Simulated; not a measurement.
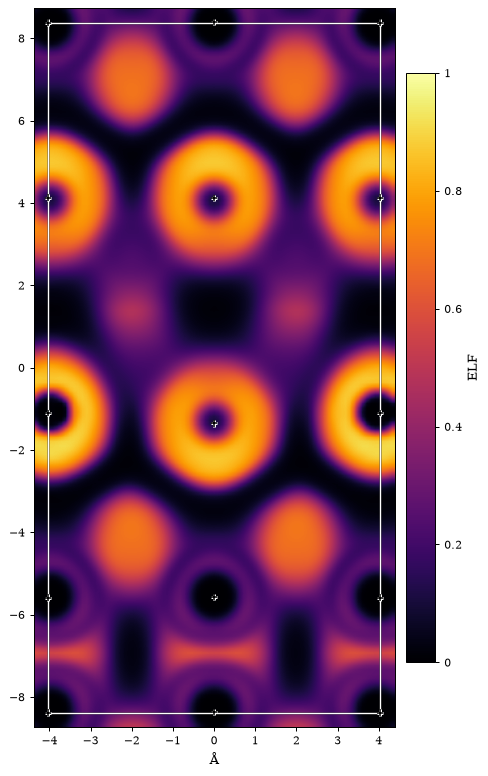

The ELF on a plane through atoms (crosses mark nuclei in the plane).

Level of theory: DFT PBE+D3(BJ), scalar-relativistic, plane waves, PAW.

Candidates:
A. Ti, a = 2.89 Å, b = 2.89 Å, c = 4.57 Å, α = 90.00°, β = 90.00°, γ = 120.00°. Space group P6₃/mmc; computed without spin polarisation.
B. In16Se15Br (cell with a defect), a = 8.06 Å, b = 8.06 Å, c = 16.76 Å, α = 90.00°, β = 90.00°, γ = 120.00°. Spin-polarised.
C. Ti16AlH3C (slab), a = 5.77 Å, b = 5.77 Å, c = 28.19 Å, α = 90.00°, β = 90.00°, γ = 120.00°. Relaxed with some atoms held in place (force components of up to 0.6 eV/Å remain on those); computed without spin polarisation.

Which system is this?

Candidate B: In16Se15Br on the (010) plane of the calculation cell, which holds In, Br and Se. In–In (2.79 Å): the ELF reaches about 0.55 near the midpoint.

Time and hardware: 3 timed runs behind this (inputs of 2 to 32 atoms) took 6.2 s to 18 min of wall time each, on 4 threads of Intel Xeon 6975P-C (Granite Rapids) or Intel Xeon Platinum 8488C (Sapphire Rapids). The hosts were shared, so the times are rough. The program was a development build.
